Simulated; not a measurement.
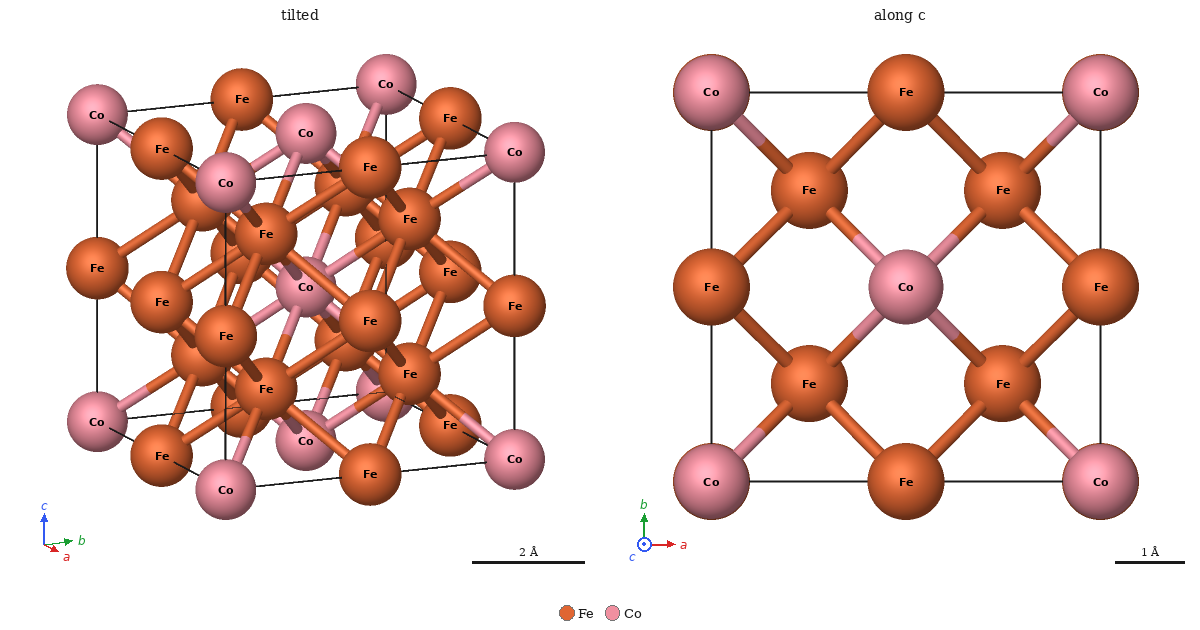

Shown here is a ball-and-stick view of the crystal, taken slightly off an axis and along the c axis. The parallelepiped is the conventional unit cell. Cell: a = 5.69 Å, b = 5.69 Å, c = 5.69 Å, α = 90.00°, β = 90.00°, γ = 90.00°.

Origin of the cell: a structure listed in the Materials Project. Earlier steps of the study, as a rule a relaxation of our own, may have changed the cell and positions, so they can lie some per cent off the listed ones. The program was used for an electronic-structure calculation on it.

> Explain the picture.

The solid is Fe13Co3. The structure has P4/mmm (No. 123) symmetry and a primitive tetragonal lattice. Atoms per cell: 16 (13 Fe, 3 Co). Each Co has eight Fe in a cubic arrangement at about 2.4 Å. Some metal-metal contacts may not be counted. The numbers of neighbours within bonding distance are Fe 8. Some metal-metal contacts may not be counted. The bonds build a three-dimensional framework.

The numbers come from DFT PBEsol, scalar-relativistic, plane waves, PAW, using an energy cutoff of 420 eV, a 6×6×6 sampling of the Brillouin zone, Gaussian smearing of 0.1 eV, collinear spins.

> Which atoms carry magnetic moments in this run, and how do they order?

The state reached is ferromagnetic. Sizes: Fe 2.3 to 2.6 μB and Co 1.8 μB; net moment 37.0 μB in the run's cell of 16 atoms.

> Is it conducting or gapped at this level?

No gap: in this calculation bands cross the Fermi level.

> Is the structure in equilibrium?

No. The largest force is 0.20 eV/Å, on Fe. The pressure is -9.1 GPa, so the cell would contract.

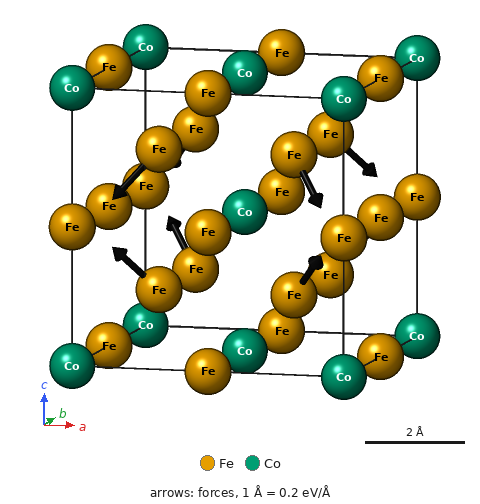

The forces as arrows. The run's cell of 16 atoms is drawn.

The PBEsol single point behind this (16 atoms in its input) took 56 s on 4 threads of Intel Xeon 6975P-C (Granite Rapids), with a peak memory of 2.4 GiB. Command: `dft run input.yaml --threads 4 --pin off --max-ram 10240MiB --backend cpu --events-out ev --progress --plain --runs-dir out`. The host was shared, so the time is rough. The program was a development build.
